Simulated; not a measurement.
```yaml
crystal:
  lattice:
    - [5.27074, 0.00000, 0.00000]
    - [2.35054, 6.79947, 0.00000]
    - [0.00000, 0.00000, 27.95710]
  atoms:
    - { symbol: Si, position: [0.38693, 0.31804, 0.28353] }
    - { symbol: N, position: [0.14662, 0.50876, 0.26619] }
    - { symbol: N, position: [0.84761, 0.88802, 0.30169] }
    - { symbol: Si, position: [0.02446, 0.65551, 0.31701] }
    - { symbol: N, position: [0.60672, 0.27925, 0.32786] }
    - { symbol: Si, position: [0.70267, 0.03137, 0.34729] }
    - { symbol: N, position: [0.29441, 0.66694, 0.35517] }
    - { symbol: O, position: [0.85636, 0.54538, 0.35118] }
    - { symbol: Si, position: [0.59719, 0.48143, 0.36467] }
    - { symbol: O, position: [0.41300, 0.01842, 0.36682] }
    - { symbol: Si, position: [0.25281, 0.87690, 0.38922] }
    - { symbol: N, position: [0.91889, 0.01791, 0.39491] }
    - { symbol: N, position: [0.61615, 0.40191, 0.42361] }
    - { symbol: Si, position: [0.80688, 0.16801, 0.44390] }
    - { symbol: N, position: [0.38082, 0.80876, 0.44654] }
    - { symbol: Si, position: [0.46078, 0.57028, 0.46787] }
    - { symbol: N, position: [0.07178, 0.18834, 0.47779] }
    - { symbol: O, position: [0.61846, 0.08347, 0.47833] }
    - { symbol: Si, position: [0.37103, 0.99611, 0.48649] }
    - { symbol: O, position: [0.18524, 0.53910, 0.48781] }
    - { symbol: Si, position: [0.02538, 0.39995, 0.51122] }
    - { symbol: N, position: [0.68708, 0.53809, 0.51490] }
    - { symbol: N, position: [0.38378, 0.91796, 0.54545] }
    - { symbol: Si, position: [0.57522, 0.68426, 0.56495] }
    - { symbol: N, position: [0.14944, 0.32912, 0.56848] }
    - { symbol: Si, position: [0.23095, 0.08929, 0.58942] }
    - { symbol: N, position: [0.84179, 0.70517, 0.59829] }
    - { symbol: O, position: [0.39045, 0.59889, 0.59998] }
    - { symbol: Si, position: [0.14063, 0.51427, 0.60869] }
    - { symbol: O, position: [0.94769, 0.06233, 0.60691] }
    - { symbol: Si, position: [0.79098, 0.92031, 0.63004] }
    - { symbol: N, position: [0.45421, 0.05780, 0.63679] }
    - { symbol: N, position: [0.15698, 0.43881, 0.66845] }
    - { symbol: Si, position: [0.37114, 0.20715, 0.68914] }
    - { symbol: N, position: [0.94622, 0.84939, 0.68583] }
    - { symbol: Si, position: [0.07376, 0.62054, 0.71145] }
    - { symbol: N, position: [0.63438, 0.23416, 0.71765] }
    - { symbol: O, position: [0.19792, 0.10484, 0.72451] }
    - { symbol: Si, position: [0.92031, 0.06413, 0.71634] }
    - { symbol: O, position: [0.11139, 0.60116, 0.76558] }
```

The SCF solution may not be the lowest one.

These are results of an electronic-structure code, DFT PBE, scalar-relativistic, plane waves, PAW, not measurements.

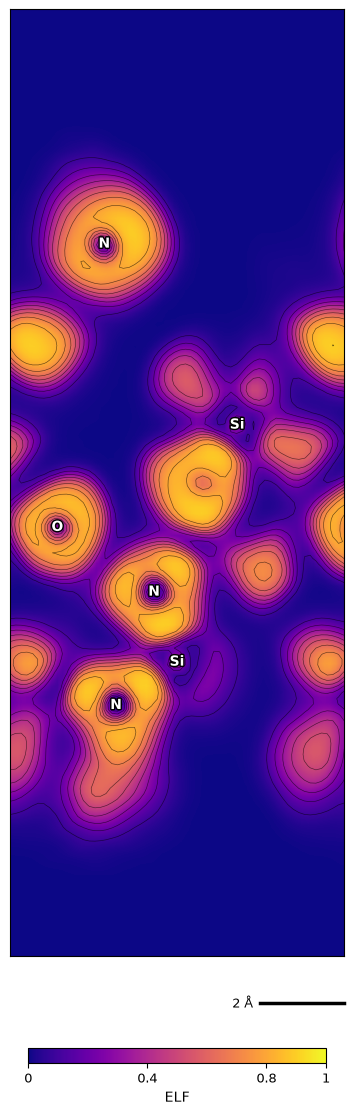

Si2N2O (slab). Electron localisation function on the (100) plane of the calculation cell, a cut from vacuum to vacuum.

> Read the bonding off the picture.

- Atoms in the plane: N, Si and O.
- Atoms just off the plane (Si, 0.5 Å away, N, 0.4 Å away and O, 0.9 Å away) can leave unmarked features too.
- Si–N (1.74 Å): the ELF peaks at about 0.90 between the atoms; a shared but strongly polarised pair.
- Si–N (1.77 Å): the ELF peaks at about 0.90 between the atoms; a shared but strongly polarised pair.
- The ELF also peaks beside O and N, away from the bonds: lone-pair regions.

Time and hardware: the PBE relaxation behind this (40 atoms in its input) took 12 min on 4 threads of Intel Xeon 6975P-C (Granite Rapids), with a peak memory of 3.5 GiB. The command was `dft run input.yaml --threads 4 --pin off --max-ram 10240MiB --backend cpu --events-out ev --progress --plain --runs-dir out`. The host was shared, so the time is rough. The program was a development build.
